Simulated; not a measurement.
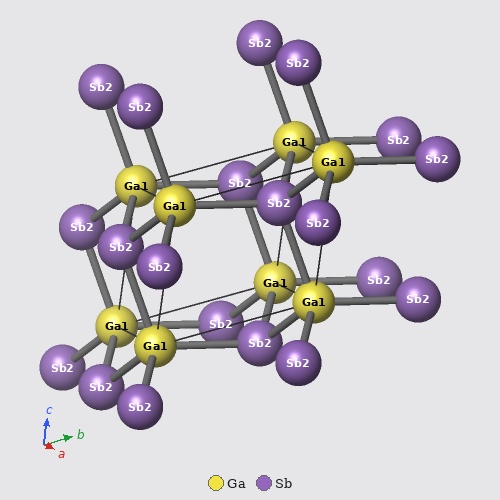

The system is GaSb (F-43m, No. 216; 2 atoms in the cell); the picture shows the reference structure. The energy is mapped over volume and the cell's shape. First axis: volume per atom. Second axis: c/a of the conventional cell. Nothing is relaxed (symmetry fixes all fractional coordinates). Grid: 7 × 7 points. Points are written as (first, second). Energies: meV/atom, counted from the lowest grid point. 22 points of the grid have a gap on the k-mesh. Level of theory: DFT PBE, scalar-relativistic, plane waves, PAW. Settings: cutoff 420 eV, k-mesh 14×14×14, gaussian smearing 0.15 eV, no spin polarisation.

Its coordinates:

```
CELL_PARAMETERS angstrom
0.00000 3.10716 3.10716
3.10716 0.00000 3.10716
3.10716 3.10716 0.00000
ATOMIC_POSITIONS crystal
Ga 0.00000 0.00000 0.00000
Sb 0.75000 0.75000 0.75000
```

The input of one point:

```yaml
crystal:
  lattice:
    - [0.0, 3.1071576541, 3.1071576541]
    - [3.1071576541, 0.0, 3.1071576541]
    - [3.1071576541, 3.1071576541, 0.0]
  atoms:
    - { symbol: Ga, position: [0.0, 0.0, 0.0] }
    - { symbol: Sb, position: [0.75, 0.75, 0.75] }
basis:
  ecutwfc: 420
kpoints:
  mp_grid: { grid: [14, 14, 14] }
hamiltonian:
  xc: pbe
  pseudopotentials: { kind: paw, paw: { folder: soft_1 } }
scf:
  occupations: { method: gaussian, width: 0.15 }
output:
  forces: true
  stress: true
  eigenvalues: true
  write_density: true
  write_potential: true
  elf: true
  volumetric_format: npy
```

Range: volume per atom from 26.4 to 33.6 Å³; c/a of the conventional cell from 0.923 to 1.083.

Question: What will the energy surface look like?

Answer: The lowest grid point is at (30.0 Å³, 1.000). No other kind of well shows on this grid. The highest grid point, (26.4 Å³, 1.083), lies 94 meV/atom above the lowest. Round the minimum the two coordinates are nearly uncoupled.

```csv
"c/a of the conventional cell ↓, volume per atom →",26.4,27.6,28.8,30.0,31.2,32.4,33.6
1.083,94,49,25,18,25,41,66
1.055,84,39,15,8,14,31,56
1.027,79,33,9,2,8,25,50
1.000,77,31,7,0,6,23,48
0.974,79,33,9,2,8,25,50
0.948,83,38,14,7,13,30,55
0.923,90,45,22,15,22,39,64
```

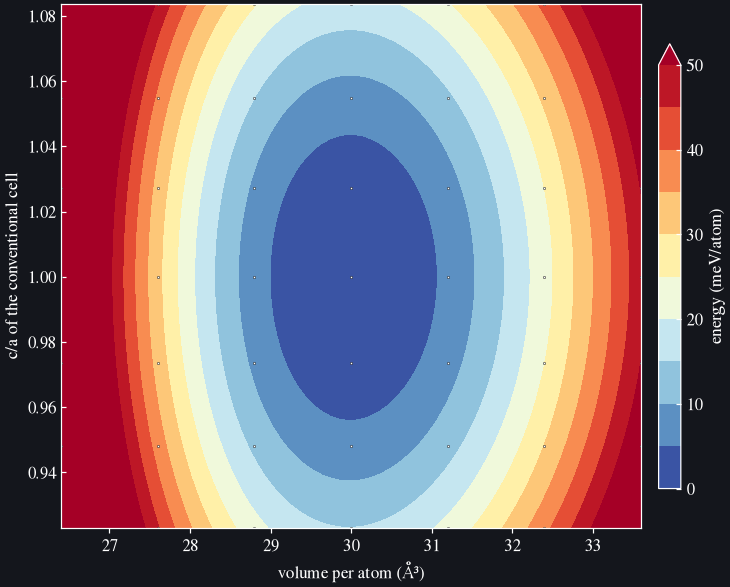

The picture shows filled contours, dots at the grid points, one colour for all values above the top of the scale. Between grid points the surface is interpolated.

Each point was launched as `dft run input.yaml --threads 1 --pin off --max-ram 2048MiB --backend cpu --events-out ev --progress --plain --runs-dir out`. Time for the 49 points that were run: 8.7 min on 1 thread of Intel(R) Xeon(R) 6975P-C (Granite Rapids), on a shared host.
